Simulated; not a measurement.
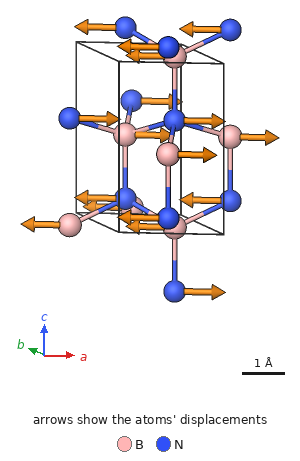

Normal modes of a crystal of BN, space group P6₃mc (No. 186), at the zone centre. The optical levels lie at 472 (×2), 939 (×2), 949, 1006, 1040 (×2), 1110 cm⁻¹. One mode is drawn. The orange arrows are the displacements of the atoms (eigenvector over the root of the mass), of arbitrary overall length and sign. Style: ball-and-stick. Shown: the cell of the calculation, slightly off an axis.

The calculation used DFT PBE, scalar-relativistic, plane waves, PAW. Set-up: plane-wave cutoff 420 eV; k-point mesh 12 × 12 × 6; occupations gaussian; smearing width 0.05 eV; no spin polarisation.

Frequencies are those without the non-analytic (LO–TO) term.

Question: To which level does it belong?

Answer: The level at 472 cm⁻¹. This is the E₂ mode (doubly degenerate; one member of the set is drawn), the lowest optical level, Raman-active by symmetry. All motion is along a; atoms of one kind move against one another, with no net shift of any sublattice; it mainly bends the B–N bonds; the kinetic energy is shared as N 60 %, B 40 %.

Time and hardware: the PBE phonon run behind this took 19 s on 2 threads of Intel Xeon Platinum 8259CL (Skylake/Cascade Lake), with a peak memory of 0.44 GiB. Launch command: `dft run input.yaml --threads 2 --pin off --max-ram 5120MiB --backend cpu --events-out ev --progress --plain --runs-dir out`. The host was shared, and the program was a development build.
